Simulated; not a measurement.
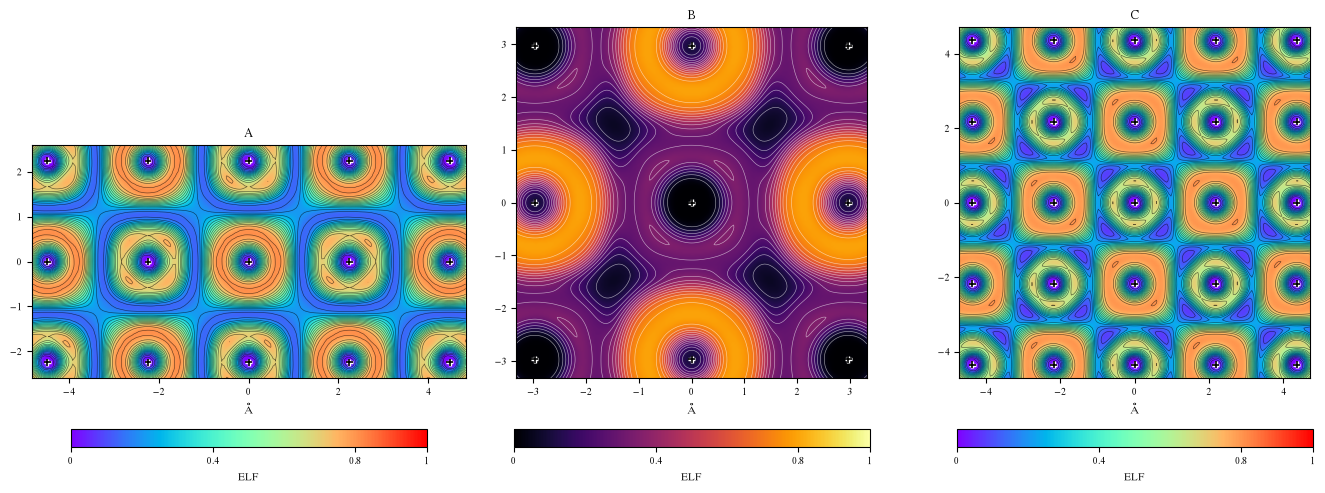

The ELF of 3 systems, each on a plane through atoms (crosses mark nuclei in the plane).

These are results of an electronic-structure code, Kohn-Sham DFT of a periodic cell, PBE0, built-in PAW, not measurements.

System 1: SnSe, the (010) plane of the conventional cell. Space group Fm-3m.

```
Sn Se
1.0
     5.93864    0.00000    0.00000
     0.00000    5.93864    0.00000
     0.00000    0.00000    5.93864
Sn Se
4 4
Direct
  0.00000 0.00000 0.00000
  0.50000 0.50000 0.00000
  0.50000 0.00000 0.50000
  0.00000 0.50000 0.50000
  0.50000 0.00000 0.00000
  0.00000 0.50000 0.00000
  0.00000 0.00000 0.50000
  0.50000 0.50000 0.50000
```

System 2: TaN, the (100) plane of the conventional cell. Space group Fm-3m; a cell that goes back to a database of computed crystals (as listed there, or changed since), not necessarily the ambient phase; computed pressure about −21 GPa in this cell.

```xyz
8
Lattice="4.4808 0.0000 0.0000 0.0000 4.4808 0.0000 0.0000 0.0000 4.4808" Properties=species:S:1:pos:R:3 pbc="T T T"
Ta    2.2404    0.0000    0.0000
Ta    0.0000    2.2404    0.0000
Ta    0.0000    0.0000    2.2404
Ta    2.2404    2.2404    2.2404
N     0.0000    0.0000    0.0000
N     2.2404    2.2404    0.0000
N     2.2404    0.0000    2.2404
N     0.0000    2.2404    2.2404
```

System 3: TiC, the (010) plane of the conventional cell. Space group Fm-3m; a cell that goes back to a database of computed crystals (as listed there, or changed since), not necessarily the ambient phase; computed pressure about −10 GPa in this cell.

> Which map belongs to which system?

Panel A is system 2, TaN: the plane holds Ta and N. Ta–N (2.24 Å): the ELF peaks at about 0.80 in the valence shell of N, 0.7 Å from its nucleus, and is about 0.15 at the midpoint (no localised pair shows between them). Panel B is system 1, SnSe: the plane holds Sn and Se. Sn–Se (2.97 Å): the ELF is about 0.40 at the midpoint and 0.30 at its lowest between the atoms. Panel C is system 3, TiC: the plane holds Ti and C. Ti–C (2.18 Å): the ELF peaks at about 0.80 in the valence shell of C, 0.7 Å from its nucleus, and is about 0.30 at the midpoint.

Cost: 3 timed runs behind this (PBE0 single point; inputs of 2 atoms) took 11 to 26 s of wall time each, on 2 threads of various AMD EPYC and Arm Neoverse processors, plus one NVIDIA H100 GPU for one of the runs. Launch command of the longest: `dft run input.yaml --threads 2 --pin off --max-ram 5632MiB --backend cpu --events-out ev --progress --plain --runs-dir out`. The hosts were shared, so the times are rough. The program was a development build.
